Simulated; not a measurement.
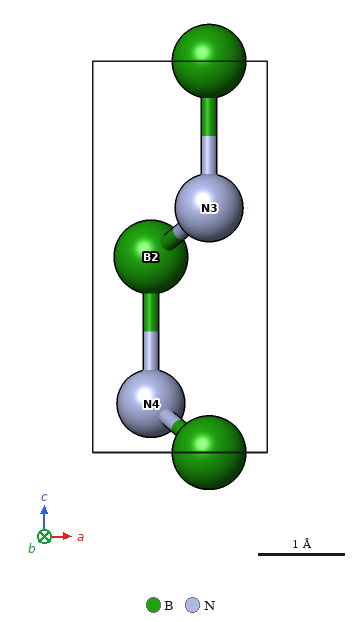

Figure 1. The structure (ball-and-stick view of the cell of the calculation, along the b axis; atoms are numbered from 1 in the order of the input).

# Two runs on BN

System: BN (P6₃mc, 4 atoms in the cell).
Method of run 1: DFT PBEsol, scalar-relativistic, plane waves, PAW, no spin polarisation.

The structure derives from a Materials Project entry. Text and figures count atoms from 1; the logs count them from 0 in places.

**The input, run 1**
```yaml
crystal:
  lattice:
    - [2.3496244336, 0.0, 0.0]
    - [-1.1748122168, 2.0348344488, 0.0]
    - [0.0, 0.0, 4.5650034]
  atoms:
    - { symbol: B, position: [0.6666666667, 0.3333333333, 0.999724] }
    - { symbol: B, position: [0.3333333333, 0.6666666667, 0.499724] }
    - { symbol: "N", position: [0.6666666667, 0.3333333333, 0.625276] }
    - { symbol: "N", position: [0.3333333333, 0.6666666667, 0.125276] }
basis:
  ecutwfc: 420
kpoints:
  mp_grid: { grid: [12, 12, 6] }
hamiltonian:
  xc: pbesol
scf:
  occupations: { method: gaussian, width: 0.05 }
output:
  forces: true
  stress: true
  eigenvalues: true
```

Launched with:
```bash
dft run input.yaml --threads 1 --pin off --max-ram 2560MiB --backend cpu --events-out ev --progress --plain --runs-dir out
```

Hardware: 1 thread of Intel Xeon @ 2.50GHz (Skylake/Cascade Lake), 189 GiB of memory available, shared host.

**Output, shortened to warnings, some set-up lines, iterations and results (run 1)**
```
Basis set: ecut = 420 eV, 411 PW (Γ), exchange–correlation on 32×32×64 points (8 copies of the dense FFT grid, shifted against one another)
Symmetry: 12 space group operations
k-points: 76 of 864 (time reversal used)
Initial density: superposition of atomic densities (neutral atoms: chi_scale 0, normalization atom), corrected by the library's trained network
[...]
SCF iter   1: F=—  HF=-1066.159409 eV  |F-HF|=—  |Δ(HF+E_count)|=         —  Δρ=1.46e-2  dr2=3.24e-2  ethr=1.77e-3  ⟨swp⟩=5.8  Hψ=5055  notcnv=0
SCF iter   2: F=—  HF=-1066.149274 eV  |F-HF|=—  |Δ(HF+E_count)|=   1.01e-2  Δρ=3.15e-3  dr2=1.23e-3  ethr=2.02e-4  ⟨swp⟩=2.7  Hψ=2075  notcnv=0
SCF iter   3: F=—  HF=-1066.149060 eV  |F-HF|=—  |Δ(HF+E_count)|=   2.14e-4  Δρ=8.79e-4  dr2=6.89e-5  ethr=7.69e-6  ⟨swp⟩=2.3  Hψ=1553  notcnv=0
SCF iter   4: F=—  HF=-1066.149099 eV  |F-HF|=—  |Δ(HF+E_count)|=   3.87e-5  Δρ=7.67e-5  dr2=3.17e-7  ethr=4.30e-7  ⟨swp⟩=2.3  Hψ=1534  notcnv=0
SCF iter   5: F=-1066.149099 eV  HF=-1066.149099 eV  |F-HF|=1.07e-9  |Δ(HF+E_count)|=   4.32e-7  Δρ=5.71e-6  dr2=3.01e-9  ethr=1.98e-9  ⟨swp⟩=2.6  Hψ=1562  notcnv=0
SCF iter   6: F=-1066.149099 eV  HF=-1066.149099 eV  |F-HF|=2.30e-11  |Δ(HF+E_count)|=   1.89e-9  Δρ=6.39e-7  dr2=2.70e-11  ethr=1.88e-11  ⟨swp⟩=1.8  Hψ=3050  notcnv=0
SCF 1 converged in 6 iterations: F = -1066.149099 eV  dr2 = 2.70e-11
SCF converged after 6 iterations
Free energy (F): -1066.149099 eV
Harris-Foulkes:  -1066.149099 eV  (|F-HF|=2.30e-11)
Internal energy: -1066.149099 eV  (E = F + TS)
E sigma→0 (E₀):  -1066.149099 eV
Fermi energy:    14.777179 eV
--- Per-component energies (eV) ---
  E_band       = 66.675584
  E_kinetic    = 381.835217
  E_local      = -344.816530  (includes V_loc(G=0)·N_el)
  E_nonlocal   = 115.921151
  E_hartree    = 97.562806
  E_xc         = -188.025928
  E_vxc        = -234.839552  (∫ρ·V_xc dr)
  E_paw        = -398.370581  (= ΣΔE_a)
  E_vpaw       = -46.550546  (= ΣTr[D̂ρ^β])
  E_aug_tail   = 0.000212  (compensation charges beyond the density's cutoff)
  E_ewald      = -730.341066
  E_core_change = 0.085620  (= ΣΔE_core)
  E_smearing   = -0.000000  (= −TS)
  E_closure    = -0.000000  (closes the sum)
  Σ components = -1066.149099   (vs F -1066.149099, Δ=0.00e0)
--- Forces (eV/Å), atoms counted from 1 ---
  atom   1  B      0.00000000     0.00000000     0.13965313
  atom   2  B      0.00000000    -0.00000000     0.13965313
  atom   3  N      0.00000000    -0.00000000    -0.13964855
  atom   4  N      0.00000000     0.00000000    -0.13964855
  max |Σ_I F_I| component: 9.17e-6 eV/Å
--- Stress (GPa, compression-positive) ---
      103.337534       0.000000      -0.000000
        0.000000     103.337534       0.000000
        0.000000       0.000000     -68.907283
  P = ⅓ Tr σ = 45.9226 GPa (459.226 kbar)
```

For run 2 the input was changed thus:
```diff
+  ecutrho_ratio: 2
+  max_iter: 100
```

Predict how the results change.

The free energy of run 2 is 0.31 meV per atom lower, which comes mainly from the change of cutoff or grids; a solver setting shouldn't move a converged energy. The pressure goes from 45.92 to 46.09 GPa. The number of SCF iterations is the same.

**Output, shortened to warnings, some set-up lines, iterations and results (run 2)**
```
Warning: basis.ecutrho_ratio = 2 (ecutrho = 840 eV) is below the records' recommended 1680 eV
Basis set: ecut = 420 eV, 411 PW (Γ), exchange–correlation on 32×32×60 points (8 copies of the dense FFT grid, shifted against one another)
Symmetry: 12 space group operations
k-points: 76 of 864 (time reversal used)
Initial density: superposition of atomic densities (neutral atoms: chi_scale 0, normalization atom), corrected by the library's trained network
[...]
SCF iter   1: F=—  HF=-1066.160738 eV  |F-HF|=—  |Δ(HF+E_count)|=         —  Δρ=1.45e-2  dr2=3.23e-2  ethr=1.77e-3  ⟨swp⟩=5.8  Hψ=5111  notcnv=0
SCF iter   2: F=—  HF=-1066.150535 eV  |F-HF|=—  |Δ(HF+E_count)|=   1.02e-2  Δρ=3.14e-3  dr2=1.23e-3  ethr=2.02e-4  ⟨swp⟩=2.8  Hψ=2082  notcnv=0
SCF iter   3: F=—  HF=-1066.150306 eV  |F-HF|=—  |Δ(HF+E_count)|=   2.28e-4  Δρ=8.76e-4  dr2=6.90e-5  ethr=7.67e-6  ⟨swp⟩=2.4  Hψ=1559  notcnv=0
SCF iter   4: F=—  HF=-1066.150322 eV  |F-HF|=—  |Δ(HF+E_count)|=   1.55e-5  Δρ=7.58e-5  dr2=3.11e-7  ethr=4.31e-7  ⟨swp⟩=2.3  Hψ=1534  notcnv=0
SCF iter   5: F=-1066.150322 eV  HF=-1066.150322 eV  |F-HF|=1.26e-9  |Δ(HF+E_count)|=   4.10e-7  Δρ=5.61e-6  dr2=2.79e-9  ethr=1.95e-9  ⟨swp⟩=2.7  Hψ=1563  notcnv=0
SCF iter   6: F=-1066.150322 eV  HF=-1066.150322 eV  |F-HF|=2.36e-11  |Δ(HF+E_count)|=   1.92e-9  Δρ=6.40e-7  dr2=2.69e-11  ethr=1.75e-11  ⟨swp⟩=1.9  Hψ=3052  notcnv=0
SCF 1 converged in 6 iterations: F = -1066.150322 eV  dr2 = 2.69e-11
SCF converged after 6 iterations
Free energy (F): -1066.150322 eV
Harris-Foulkes:  -1066.150322 eV  (|F-HF|=2.36e-11)
Internal energy: -1066.150322 eV  (E = F + TS)
E sigma→0 (E₀):  -1066.150322 eV
Fermi energy:    14.777098 eV
--- Per-component energies (eV) ---
  E_band       = 66.675082
  E_kinetic    = 381.835027
  E_local      = -344.825628  (includes V_loc(G=0)·N_el)
  E_nonlocal   = 115.923869
  E_hartree    = 97.563493
  E_xc         = -188.025179
  E_vxc        = -234.838688  (∫ρ·V_xc dr)
  E_paw        = -398.371636  (= ΣΔE_a)
  E_vpaw       = -46.551675  (= ΣTr[D̂ρ^β])
  E_aug_tail   = 0.005178  (compensation charges beyond the density's cutoff)
  E_ewald      = -730.341066
  E_core_change = 0.085620  (= ΣΔE_core)
  E_smearing   = -0.000000  (= −TS)
  E_closure    = -0.000000  (closes the sum)
  Σ components = -1066.150322   (vs F -1066.150322, Δ=0.00e0)
--- Forces (eV/Å), atoms counted from 1 ---
  atom   1  B     -0.00000000     0.00000000     0.14057178
  atom   2  B      0.00000000    -0.00000000     0.14057178
  atom   3  N      0.00000000    -0.00000000    -0.14056664
  atom   4  N      0.00000000     0.00000000    -0.14056664
  max |Σ_I F_I| component: 1.03e-5 eV/Å
--- Stress (GPa, compression-positive) ---
      103.506401      -0.000000       0.000000
        0.000000     103.506401       0.000000
       -0.000000       0.000000     -68.730305
  P = ⅓ Tr σ = 46.0942 GPa (460.942 kbar)
settings of this run that can trade accuracy for cost: basis.ecutrho_ratio < 4. Do not mix this run's numbers with those of runs without the same settings; the input reference describes each key
```

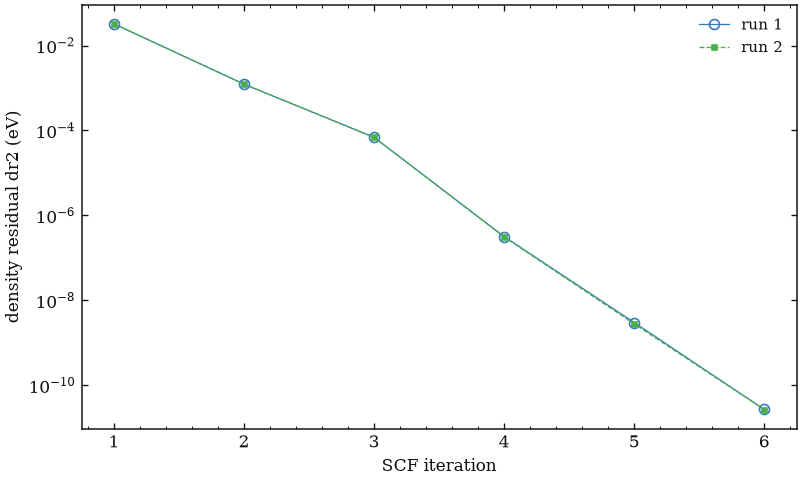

Figure 2. Convergence of the two runs: density residual dr2 against the SCF iteration. Run 1 takes 6 iterations in all, and run 2 takes 6.

**The two runs side by side**

```tsv
quantity	run 1	run 2
outcome	converged	converged
free energy per atom (eV)	−266.5373	−266.5376
gap on the mesh (eV)	3.47	3.47
pressure (GPa)	45.92	46.09
largest force (eV/Å)	0.140	0.141
SCF iterations	6	6
irreducible k-points	76	76
plane waves at Γ	411	411
wall time (shared host)	3.4 s	3.4 s
```

For run 2: This input holds a deliberate fault: a density cutoff below the usual four times the waves' (`basis.ecutrho_ratio`). It hardly changed the energy here: the run converged to that of the sound run within 1 meV per atom. Warnings: the cutoff is below the recommended one.
